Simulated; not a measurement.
Geometry relaxation, with input and output: Zn24O25 (charge −1) (part 3 of 3)

Zn24O25 (defect cell, 49 atoms in the cell, total charge −1); DFT PBE, scalar-relativistic, plane waves, PAW, spin-polarised; cutoff 420 eV, 2×2×2 k-mesh, Gaussian smearing of 0.01 eV, collinear spins. The structure derives from a Materials Project entry. It belongs to a series of runs on one base structure; here: O interstitial, charge -1, atoms relaxed at the host's cell.

### Output, continued
```
  k-point 1 ↓: bands = ["-10.9100", "-10.7102", "-10.6634", "-10.6234", "-10.5201", "-10.4692", "-10.4413", "-10.3723", "-10.3557", "-10.3417", ... 59 levels left out ..., "1.6032", "1.6149", "1.6255", "1.6393", "1.6495", "1.6642", "1.6798", "1.6878", "1.7092", "1.7206", "1.7257", "1.7483", "1.7631", "1.7784", "1.7871", "1.8092", "1.8360", "1.8572", "1.8885", "1.8990", "1.9085", "1.9227", "1.9427", "1.9555", "1.9978", "2.0310", "2.0712", "2.1728", "2.1864",
      "2.2320", "2.2566", "2.2790", "2.2929", "2.3061", "2.3106", "2.3221", "2.3261", "2.3367", "2.3409", "2.3627", "2.3667", "2.3777", "2.3838", "2.3941", "2.3982", "2.4208", "2.4315", "2.4356", "2.4447", "2.4518", "2.4587", "2.4655", "2.4765", "2.4788", "2.4920", "2.4962", "2.5046", "2.5166", "2.5206", "2.5352", "2.5416", "2.5481", "2.5502", "2.5621", "2.5704", "2.5777", "2.5877", "2.5960", "2.6013",
      "2.6382", "2.6826", "2.6937", "2.7160", "2.7368", "2.7538", "2.7892", "2.8998", "3.0385", "3.0715", "3.0780", "3.1080", "3.1706", "3.1913", "3.2325", "3.3905", "3.4147", "3.4597", "3.5199", "3.5676", "3.5849", "3.6066", "3.6562", "3.6736", "3.7250", "3.7494", "3.8543", "4.0756", "4.1787", "4.2024", "4.2478", "4.3200", "4.4290", "4.5115", "4.5318", "4.5710", "4.6498", "4.6788", "4.7346", "4.8139",
      "4.8470", "4.8960", "4.9456", "5.0126", "5.0816", "5.1202", "5.1991", "5.2622", "5.2831", "5.3039", "5.3511", "5.4261", "5.4559", "5.4900", "5.5480", "5.5839", "5.5967", "5.6689", "5.6846", "5.7166", "5.7439", "5.7826", "5.8020", "5.8413", "5.8641", "5.8896", "5.9445", "6.0024", "6.0351", "6.0672", "6.1236", "6.2068", "6.2406", "6.2633", "6.2714", "6.3285", "6.4104", "6.6107", "6.6632", "7.0557",
      "7.1819", "7.2357", "9.0321", "10.4463", "10.5171", "10.6217", "11.3997", "11.7874", "11.8069", "12.2262", "12.2827", "12.6865", "12.7188", "12.7831", "12.8279", "12.9360", "13.0160", "13.1424", "13.2517", "13.4312", "13.6459", "14.0044", "14.0564", "14.1307", "14.2384", "14.4054", "14.4920", "14.6018", "14.7201", "14.7728", "14.9348", "15.0757", "15.1324", "15.2131", "15.2716", "15.3282", "15.3903", "15.4002", "15.4646", "15.5247",
      "15.5806", "15.6623", "15.6744", "15.7749", "16.1174", "16.2931", "16.4927", "16.6606", "16.8655", "16.9571", "17.0183"]
--- Relaxed structure (5 steps of the walk, 5 accepted, 0 SCFs on fresh bases) ---
  F+E_penalty+E_count = -93839.18825160 eV   max|allowed force component| = 1.005e-2 eV/Å
  atoms:
    - { symbol: Zn, position: [0.3330933689700015, 0.6695461750404428, 0.49097519826331565] }
    - { symbol: Zn, position: [0.6695461750404428, 0.4909751982633157, 0.33309336897000164] }
    - { symbol: Zn, position: [-0.001317554659627962, 0.837129865612283, 0.6583802396014335] }
    - { symbol: Zn, position: [0.16894767770467828, 0.5225551663770304, 0.8246012705078818] }
    - { symbol: Zn, position: [0.5225551663770305, 0.8246012705078819, 0.16894767770467833] }
    - { symbol: Zn, position: [0.16546373577203555, 0.004811166232251196, 0.3225332476053677] }
    - { symbol: Zn, position: [0.49097519826331565, 0.3330933689700015, 0.6695461750404428] }
    - { symbol: Zn, position: [0.8371298656122829, 0.6583802396014335, -0.001317554659627962] }
    - { symbol: Zn, position: [0.8246012705078818, 0.1689476777046781, 0.5225551663770304] }
    - { symbol: Zn, position: [0.3225332476053677, 0.16546373577203555, 0.004811166232251196] }
    - { symbol: Zn, position: [0.6583802396014335, -0.001317554659628073, 0.837129865612283] }
    - { symbol: Zn, position: [0.004811166232251196, 0.3225332476053677, 0.1654637357720356] }
    - { symbol: Zn, position: [0.3284538388100974, 0.5031393280829022, 0.1630567630817443] }
    - { symbol: Zn, position: [0.6590251490147556, 0.33444594594405797, -0.0004891104520653444] }
    - { symbol: Zn, position: [-0.0004891104520653999, 0.6590251490147556, 0.33444594594405785] }
    - { symbol: Zn, position: [0.16305676308174433, 0.32845383881009743, 0.5031393280829022] }
    - { symbol: Zn, position: [0.49757458639019053, 0.6713145137691319, 0.8301290255165461] }
    - { symbol: Zn, position: [0.16554117098598653, 0.849521032818618, 0.004624497007808648] }
    - { symbol: Zn, position: [0.5031393280829021, 0.1630567630817443, 0.3284538388100974] }
    - { symbol: Zn, position: [0.8301290255165462, 0.4975745863901906, 0.6713145137691319] }
    - { symbol: Zn, position: [0.849521032818618, 0.004624497007808648, 0.1655411709859866] }
    - { symbol: Zn, position: [0.3344459459440579, -0.0004891104520654554, 0.6590251490147556] }
    - { symbol: Zn, position: [0.671314513769132, 0.8301290255165461, 0.4975745863901907] }
    - { symbol: Zn, position: [0.004624497007808648, 0.16554117098598656, 0.849521032818618] }
    - { symbol: O, position: [0.4618841801277057, 0.7922177096482076, 0.6192837014684537] }
    - { symbol: O, position: [0.7922177096482075, 0.6192837014684534, 0.4618841801277056] }
    - { symbol: O, position: [0.13055065221046241, 0.9560198116995726, 0.7757994088854541] }
    - { symbol: O, position: [0.29102493809888497, 0.6430130578108684, 0.9608181387642092] }
    - { symbol: O, position: [0.6430130578108684, 0.9608181387642092, 0.29102493809888486] }
    - { symbol: O, position: [0.29601234404076693, 0.12776774404775307, 0.454639023672912] }
    - { symbol: O, position: [0.6192837014684535, 0.46188418012770555, 0.7922177096482075] }
    - { symbol: O, position: [0.9560198116995724, 0.775799408885454, 0.13055065221046247] }
    - { symbol: O, position: [0.9608181387642092, 0.29102493809888486, 0.6430130578108685] }
    - { symbol: O, position: [0.45463902367291203, 0.29601234404076693, 0.12776774404775312] }
    - { symbol: O, position: [0.7757994088854541, 0.13055065221046236, 0.9560198116995726] }
    - { symbol: O, position: [0.12776774404775312, 0.45463902367291203, 0.296012344040767] }
    - { symbol: O, position: [0.4654746236237137, 0.6208812890605105, 0.29060366230864576] }
    - { symbol: O, position: [0.7943806473757, 0.45121037658008756, 0.12580535924285213] }
    - { symbol: O, position: [0.12580535924285213, 0.7943806473757, 0.4512103765800876] }
    - { symbol: O, position: [0.29060366230864576, 0.4654746236237137, 0.6208812890605107] }
    - { symbol: O, position: [0.6316206836991249, 0.7861628646771635, 0.9560204413707116] }
    - { symbol: O, position: [0.32581826289932186, 0.9540061384365434, 0.13782521966200478] }
    - { symbol: O, position: [0.6208812890605103, 0.29060366230864565, 0.4654746236237137] }
    - { symbol: O, position: [0.9560204413707112, 0.6316206836991247, 0.7861628646771635] }
    - { symbol: O, position: [0.954006138436543, 0.13782521966200478, 0.3258182628993218] }
    - { symbol: O, position: [0.4512103765800876, 0.12580535924285213, 0.7943806473757] }
    - { symbol: O, position: [0.7861628646771633, 0.9560204413707114, 0.6316206836991248] }
    - { symbol: O, position: [0.1378252196620049, 0.325818262899322, 0.9540061384365432] }
    - { symbol: O, position: [0.060027867191503645, 0.06002786719150364, 0.060027867191503645] }
--- Löwdin populations: 49 sites ---
  site symbol       q [e]    m [muB]
     0     Zn     10.5876     0.0001
     1     Zn     10.5876     0.0001
     2     Zn     10.5808     0.0019
     3     Zn     10.5753     0.0056
     4     Zn     10.5753     0.0056
     5     Zn     10.5894     0.0007
     6     Zn     10.5876     0.0001
     7     Zn     10.5808     0.0019
     8     Zn     10.5753     0.0056
     9     Zn     10.5894     0.0007
    10     Zn     10.5808     0.0019
    11     Zn     10.5894     0.0007
    12     Zn     10.5874     0.0002
    13     Zn     10.5846     0.0012
    14     Zn     10.5846     0.0012
    15     Zn     10.5874     0.0002
    16     Zn     10.5860     0.0004
    17     Zn     10.5569     0.0264
    18     Zn     10.5874     0.0002
    19     Zn     10.5860     0.0004
    20     Zn     10.5569     0.0264
    21     Zn     10.5846     0.0012
    22     Zn     10.5860     0.0004
    23     Zn     10.5569     0.0264
    24      O      7.2528     0.0019
    25      O      7.2528     0.0019
    26      O      7.2387     0.0515
    27      O      7.2258     0.0251
    28      O      7.2258     0.0251
    29      O      7.2527     0.0033
    30      O      7.2528     0.0019
    31      O      7.2387     0.0515
    32      O      7.2258     0.0251
    33      O      7.2527     0.0033
    34      O      7.2387     0.0515
    35      O      7.2527     0.0033
    36      O      7.2525     0.0025
    37      O      7.2490     0.0024
    38      O      7.2490     0.0024
    39      O      7.2525     0.0025
    40      O      7.2561     0.0042
    41      O      7.2077     0.0846
    42      O      7.2525     0.0025
    43      O      7.2561     0.0042
    44      O      7.2077     0.0846
    45      O      7.2490     0.0024
    46      O      7.2561     0.0042
    47      O      7.2077     0.0846
    48      O      7.0456     0.3822
  spilling = 0.009577 (of n_electrons = 439.000000)
```

### Trajectory as extended XYZ (Å, eV, eV/Å), 2 of the 5 frames kept, from step=1 to step=5
```
49
Lattice="-3.2794 5.6801 5.2932 -3.2794 -5.6801 5.2932 6.5588 -0.0000 5.2932" Properties=species:S:1:pos:R:3:forces:R:3 step=1 energy=-93839.07506
Zn   -0.0475   -1.9009    7.9275   -0.0001  -0.0655  -0.0015
Zn   -1.6225    0.9916    7.9275   -0.0567   0.0328  -0.0015
Zn    1.5971   -4.7446    7.9104   -0.0300  -0.0010   0.2141
Zn    3.1838   -1.9807    8.0042    0.1769   0.0521   0.0462
Zn   -3.3072   -1.7669    8.0042   -0.0433  -0.1793   0.0462
Zn    1.5894    0.9351    2.6372   -0.1824  -0.1205  -0.1878
Zn    1.6700    0.9094    7.9275    0.0568   0.0327  -0.0015
Zn   -4.9075    0.9892    7.9104    0.0141   0.0264   0.2141
Zn    0.1234    3.7476    8.0042   -0.1336   0.1271   0.0462
Zn   -1.6046    0.9089    2.6372    0.1955  -0.0977  -0.1878
Zn    3.3104    3.7555    7.9104    0.0158  -0.0255   0.2141
Zn    0.0151   -1.8441    2.6372   -0.0132   0.2182  -0.1878
Zn   -1.6422   -0.9957    5.2927   -0.0628  -0.0563  -0.1097
Zn   -3.2676    1.8122    5.2836    0.0419   0.2172  -0.0629
Zn    0.0643   -3.7359    5.2836   -0.2091  -0.0723  -0.0629
Zn    1.6834   -0.9243    5.2927    0.0802  -0.0263  -0.1097
Zn    1.6124   -0.9934   10.5871    0.0988  -0.0758   0.0076
Zn   -3.2968   -3.8619    5.3643    0.0136  -0.2254  -0.0082
Zn   -0.0412    1.9200    5.2927   -0.0174   0.0826  -0.1097
Zn    0.0541    1.8931   10.5871    0.0162   0.1235   0.0076
Zn   -1.6961    4.7860    5.3643   -0.2020   0.1009  -0.0082
Zn    3.2032    1.9237    5.2836    0.1672  -0.1449  -0.0629
Zn   -1.6665   -0.8997   10.5871   -0.1151  -0.0477   0.0076
Zn    4.9929   -0.9242    5.3643    0.1884   0.1245  -0.0082
O    -0.0562   -1.8712    9.9335   -0.0098   0.0966  -0.0289
O    -1.5924    0.9842    9.9335    0.0886  -0.0398  -0.0289
O     1.4943   -4.6653    9.8659   -0.2455   0.1480  -0.2599
O     3.2559   -2.0025   10.0141   -0.0540   0.2799   0.0279
O    -3.3622   -1.8185   10.0141    0.2694  -0.0931   0.0279
O     1.5854    0.9642    4.6599   -0.0594  -0.0101   0.0805
O     1.6486    0.8869    9.9335   -0.0787  -0.0568  -0.0289
O    -4.7874    1.0385    9.8659    0.2509   0.1387  -0.2599
O     0.1062    3.8210   10.0141   -0.2153  -0.1867   0.0279
O    -1.6277    0.8909    4.6599    0.0385  -0.0464   0.0805
O     3.2931    3.6267    9.8659   -0.0054  -0.2866  -0.2599
O     0.0424   -1.8551    4.6599    0.0210   0.0565   0.0805
O    -1.6574   -0.9046    7.3054    0.0741   0.0612   0.0032
O    -3.2576    1.9311    7.2775    0.0687  -0.0789  -0.0175
O    -0.0436   -3.7867    7.2775    0.0340   0.0989  -0.0175
O     1.6121   -0.9830    7.3054   -0.0900   0.0336   0.0032
O     1.6226   -0.9045   12.5767   -0.0278   0.0459  -0.1027
O    -3.2962   -3.6308    7.4519    0.0063   0.2190   0.2737
O     0.0453    1.8877    7.3054    0.0159  -0.0948   0.0032
O    -0.0280    1.8575   12.5767   -0.0259  -0.0470  -0.1027
O    -1.4963    4.6700    7.4519    0.1865  -0.1150   0.2737
O     3.3012    1.8556    7.2775   -0.1026  -0.0200  -0.0175
O    -1.5947   -0.9530   12.5767    0.0536   0.0011  -0.1027
O     4.7924   -1.0392    7.4519   -0.1929  -0.1041   0.2737
O     0.0000    0.0000    0.7353    0.0000   0.0000   0.3775
49
Lattice="-3.2794 5.6801 5.2932 -3.2794 -5.6801 5.2932 6.5588 -0.0000 5.2932" Properties=species:S:1:pos:R:3:forces:R:3 step=5 energy=-93839.18825
Zn   -0.0678   -1.9111    7.9061    0.0014   0.0012  -0.0008
Zn   -1.6211    1.0143    7.9061    0.0003  -0.0018  -0.0008
Zn    1.5772   -4.7624    7.9091   -0.0001   0.0016   0.0013
Zn    3.1407   -2.0085    8.0251    0.0014   0.0020  -0.0035
Zn   -3.3098   -1.7156    8.0251    0.0010  -0.0022  -0.0035
Zn    1.5570    0.9125    2.6085   -0.0023  -0.0007   0.0015
Zn    1.6890    0.8968    7.9061   -0.0017   0.0006  -0.0008
Zn   -4.9130    1.0153    7.9091    0.0015  -0.0007   0.0013
Zn    0.1691    3.7242    8.0251   -0.0025   0.0002  -0.0035
Zn   -1.5688    0.8922    2.6085    0.0018  -0.0016   0.0015
Zn    3.3358    3.7471    7.9091   -0.0013  -0.0009   0.0013
Zn    0.0118   -1.8047    2.6085    0.0005   0.0024   0.0015
Zn   -1.6577   -0.9922    5.2649    0.0043   0.0031  -0.0004
Zn   -3.2612    1.8436    5.2561    0.0003  -0.0012  -0.0003
Zn    0.0340   -3.7461    5.2561    0.0009   0.0009  -0.0003
Zn    1.6881   -0.9395    5.2649   -0.0048   0.0022  -0.0004
Zn    1.6114   -0.9869   10.5813   -0.0021   0.0017   0.0008
Zn   -3.2985   -3.8851    5.3974    0.0006   0.0003   0.0010
Zn   -0.0305    1.9317    5.2649    0.0005  -0.0053  -0.0004
Zn    0.0489    1.8889   10.5813   -0.0005  -0.0027   0.0008
Zn   -1.7153    4.7991    5.3974    0.0000  -0.0007   0.0010
Zn    3.2272    1.9025    5.2561   -0.0012   0.0003  -0.0003
Zn   -1.6603   -0.9021   10.5813    0.0025   0.0009   0.0008
Zn    5.0138   -0.9140    5.3974   -0.0006   0.0004   0.0010
O    -0.0509   -1.8763    9.9163   -0.0002   0.0001   0.0023
O    -1.5995    0.9823    9.9163    0.0002   0.0001   0.0023
O     1.5250   -4.6887    9.8580    0.0037  -0.0028  -0.0022
O     3.2387   -1.9993   10.0299    0.0016  -0.0025   0.0000
O    -3.3508   -1.8052   10.0299   -0.0029  -0.0001   0.0000
O     1.5921    0.9556    4.6497    0.0003  -0.0001   0.0023
O     1.6504    0.8940    9.9163    0.0000  -0.0002   0.0023
O    -4.8231    1.0237    9.8580   -0.0043  -0.0018  -0.0022
O     0.1121    3.8045   10.0299    0.0014   0.0026   0.0000
O    -1.6237    0.9010    4.6497   -0.0001   0.0003   0.0023
O     3.2980    3.6651    9.8580    0.0006   0.0046  -0.0022
O     0.0315   -1.8567    4.6497   -0.0002  -0.0003   0.0023
O    -1.6566   -0.8827    7.2886   -0.0014  -0.0012   0.0024
O    -3.2597    1.9492    7.2591   -0.0009  -0.0020   0.0019
O    -0.0583   -3.7976    7.2591    0.0022   0.0002   0.0019
O     1.5927   -0.9933    7.2886    0.0017  -0.0006   0.0024
O     1.6209   -0.8778   12.5651   -0.0001  -0.0012  -0.0001
O    -3.2931   -3.5682    7.5039   -0.0011  -0.0064  -0.0095
O     0.0638    1.8760    7.2886   -0.0003   0.0018   0.0024
O    -0.0502    1.8426   12.5651    0.0011   0.0006  -0.0001
O    -1.4436    4.6360    7.5039   -0.0050   0.0042  -0.0095
O     3.3179    1.8483    7.2591   -0.0013   0.0018   0.0019
O    -1.5706   -0.9648   12.5651   -0.0010   0.0007  -0.0001
O     4.7367   -1.0678    7.5039    0.0061   0.0022  -0.0095
O     0.0000    0.0000    0.9532    0.0000   0.0000   0.0101
```

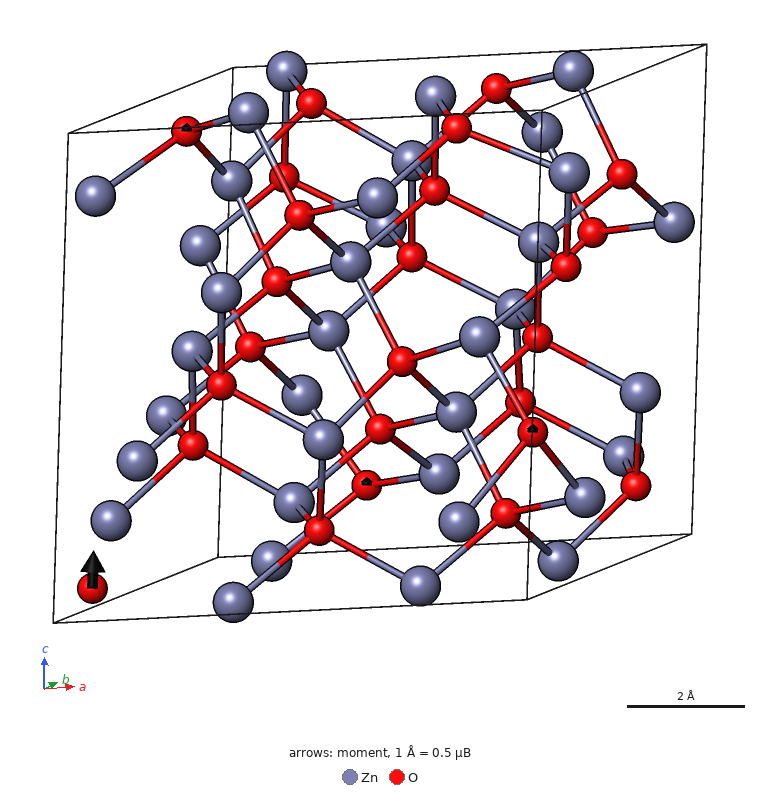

**Figure 1.** Magnetic moments of the sites as black arrows (ball-and-stick view of the cell of the calculation, seen slightly off an axis); small moments hardly show. The run is collinear, so the axis drawn is arbitrary. Site moments: O49 (0.33 μB); O42, O45, O48 (0.07 μB). They are counted near the atoms and needn't add up to the moment of the cell. Atoms are counted from 1 in the order of the input.

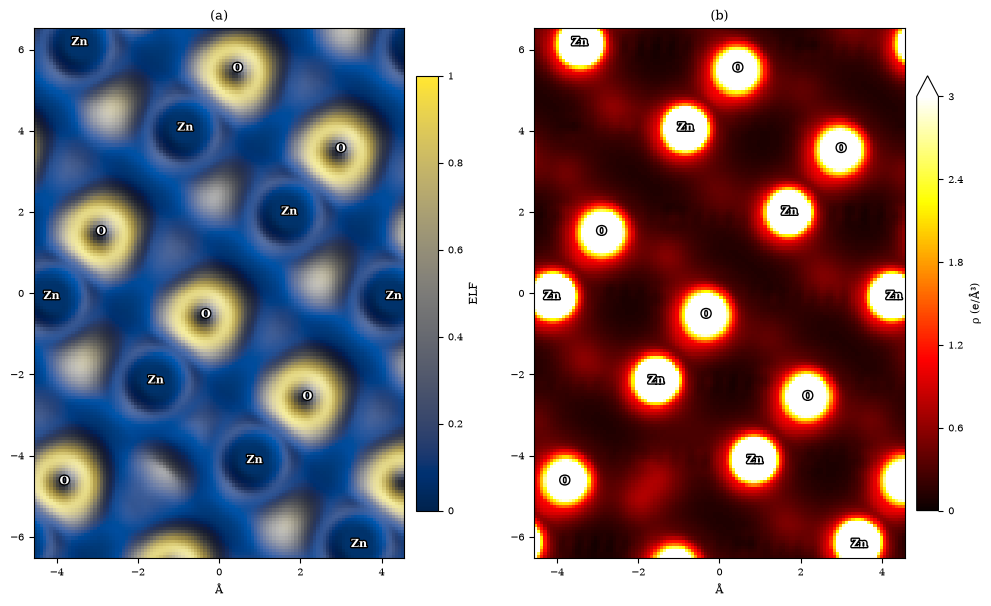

**Figure 2.** (a) electron localisation function; (b) valence pseudo-density on the (101̄) plane of the calculation cell. The plane passes through Zn and O nuclei. Zn–O (1.95 Å): ρ is about 0.63 e/Å³ halfway; the ELF is about 0.25 at the midpoint. Zn–O (1.95 Å): the density is about 0.63 e/Å³ at the midpoint; the ELF is about 0.25 at the midpoint. Zn–O (2.01 Å): ρ at the midpoint is about 0.55 e/Å³; the ELF is about 0.25 at the midpoint. Away from the nuclei the density in this plane falls to 0.02 e/Å³ at its lowest. The plotted fields are those of the smooth pseudo-waves, so they aren't physical inside the PAW spheres.

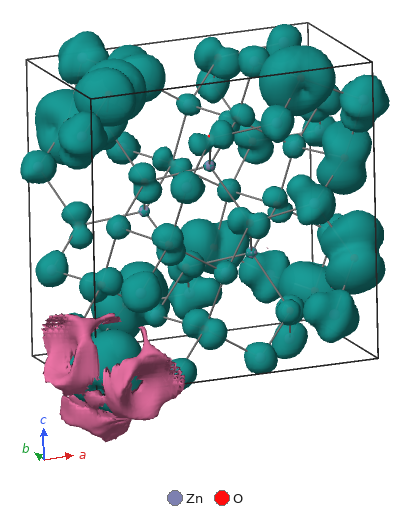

**Figure 3.** Isosurfaces of the spin density at +0.0015 (teal) and −0.0015 e/Å³ (pink), seen slightly off an axis. Sticks mark near contacts. The outline is the calculation cell. The largest spin moments sit on O: +0.3 μB in one cell of 49 atoms: a single local moment. The cell of the calculation (49 atoms) carries 1.0 μB net.

Timing: the PBE relaxation behind this (49 atoms in its input) took 5 min of wall time on 4 threads of Arm Neoverse V1, with a peak memory of 3.1 GiB. Command: `dft run input.yaml --threads 4 --pin off --max-ram 6144MiB --backend cpu --events-out ev --progress --plain --runs-dir out`. The machine was shared, so the time is rough. The program was a development build.
